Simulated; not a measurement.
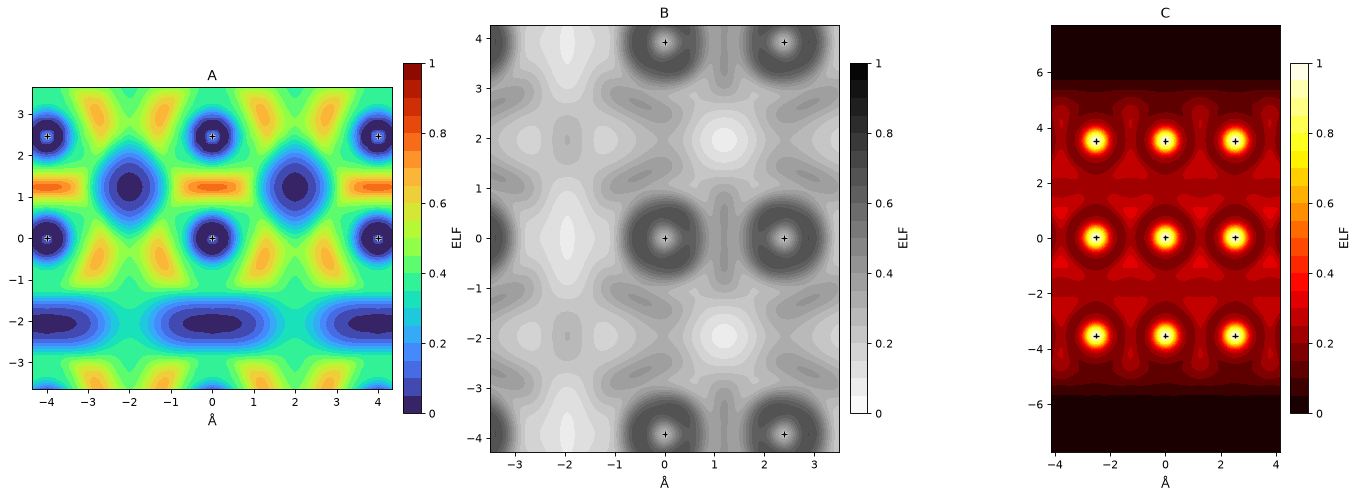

The electron localisation function of 3 systems, each on a plane through atoms (crosses mark nuclei in the plane).

Level of theory: DFT PBEsol, scalar-relativistic, plane waves, PAW.

System 1: Ge, the (010) plane of the conventional cell. Space group P6₃/mmc; a cell that goes back to a database of computed crystals (as listed there, or changed since), not necessarily the ambient phase.

```xyz
4
Lattice="3.9970 0.0000 0.0000 -1.9985 3.4615 0.0000 0.0000 0.0000 6.5964" Properties=species:S:1:pos:R:3 pbc="T T T"
Ge    1.9985    1.1538    0.4150
Ge    0.0000    2.3077    3.7132
Ge    1.9985    1.1538    2.8832
Ge    0.0000    2.3077    6.1814
```

System 2: Cu (slab), the (100) plane of the calculation cell, a cut from vacuum to vacuum. Computed without spin polarisation.

```xyz
27
Lattice="15.1181 0.0000 0.0000 0.0000 2.5197 0.0000 0.0000 0.0000 19.1267" Properties=species:S:1:pos:R:3 pbc="T T T"
Cu    0.0000    0.0000    1.4999
Cu    1.2598    1.2598    3.2818
Cu    2.5197    0.0000    1.4999
Cu    3.7795    1.2598    3.2818
Cu    5.0393    0.0000    1.4999
Cu    6.2993    1.2598    3.2818
Cu    7.5591    0.0000    1.4999
Cu    8.8188    1.2598    3.2818
Cu   10.0788    0.0000    1.4999
Cu   11.3386    1.2598    3.2818
Cu   12.5984    0.0000    1.4999
Cu   13.8583    1.2598    3.2818
Cu   15.1037    0.0000    5.0634
Cu    1.2562    1.2598    6.8131
Cu    2.5197    0.0000    5.0506
Cu    3.7833    1.2598    6.8131
Cu    5.0537    0.0000    5.0634
Cu    6.3531    1.2598    6.8873
Cu    7.5519    0.0000    5.0843
Cu    8.8321    1.2598    6.8124
Cu   10.0788    0.0000    5.0732
Cu   11.3254    1.2598    6.8124
Cu   12.6056    0.0000    5.0843
Cu   13.8045    1.2598    6.8873
Cu    0.0458    0.0000    8.5064
Cu    2.5197    0.0000    8.5487
Cu    4.9935    0.0000    8.5064
```

System 3: Ir, the (11̄0) plane of the conventional cell. Space group P6₃/mmc; computed without spin polarisation.

```xyz
4
Lattice="3.9270 0.0000 0.0000 -1.9635 3.4008 0.0000 0.0000 0.0000 6.2811" Properties=species:S:1:pos:R:3 pbc="T T T"
Ir    1.9635    1.1336    0.3763
Ir    0.0000    2.2672    3.5169
Ir    1.9635    1.1336    2.7643
Ir    0.0000    2.2672    5.9048
```

Which map belongs to which system?

Panel A is system 1, Ge: the plane holds Ge. Ge–Ge (2.47 Å): the ELF peaks at about 0.75 between the atoms. Panel B is system 3, Ir: the plane holds Ir. Ir–Ir (2.39 Å): the ELF is about 0.40 at the midpoint. Panel C is system 2, Cu: the plane holds Cu. Cu–Cu (2.52 Å): the ELF is about 0.25 at the midpoint (no shared electron pair shows on this line).

Wall-clock times: PBEsol cell relaxation (2 runs, 4 atoms), 32 to 41 s each on 1 to 2 threads; PBEsol relaxation (27 atoms), 6.9 min on 4 threads. They ran on Intel Xeon 6975P-C (Granite Rapids) or Intel Xeon Platinum 8259CL (Skylake/Cascade Lake). Launch command of the longest: `dft run input.yaml --threads 4 --pin off --max-ram 12288MiB --backend cpu --events-out ev --progress --plain --runs-dir out`. This isn't a like-for-like benchmark. The hosts were shared, so the times are rough. The program was a development build.
